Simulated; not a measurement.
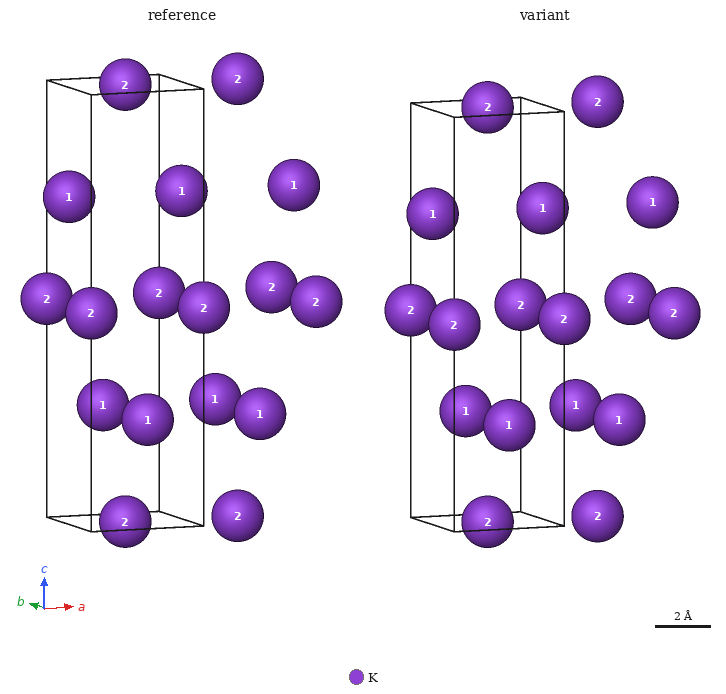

Left: a symmetric starting cell of K. Right: the same structure after one change, at the same scale. A spheres-only model of the conventional cell (2 times the calculation's cell), repeated 2 × 1 × 1 with one cell outlined, seen slightly off an axis. Lengths and directions refer to the drawn axes.

Theory: DFT PBEsol, scalar-relativistic, plane waves, PAW. Settings: plane-wave cutoff 420 eV; k-point mesh 12 × 12 × 12; occupations gaussian; smearing width 0.1 eV; no spin polarisation.

What distinguishes the right structure from the left one?

Answer. The cell is strained by −5.2 % along c and −2.2 % across it (volume −9.2 %), the atoms keeping their fractional coordinates. No relaxation follows. The starting cell wasn't computed here and needn't be at equilibrium, so the pressure needn't be due to the change alone.

How do the computed properties respond?

Answer. The pressure is 0.1 GPa (not all of it need come from the change, since the unchanged cell can be under pressure at this level too). The principal stresses (compression positive) are 0.3 GPa along c and 0.1 GPa across it. All forces vanish by symmetry. Some distances before and after: K–K 4.589 → 4.385 Å, K–K 4.416 → 4.321 Å. The space group stays I4_1/amd (No. 141).

Timing: the PBEsol single point behind this (2 atoms in its input) took 8.4 s (wall time) on one thread (processor not recorded). Launch command: `dft run input.yaml --threads 1 --pin off --max-ram 1331MiB --backend cpu --events-out ev --progress --plain --runs-dir out`. The program was a development build.
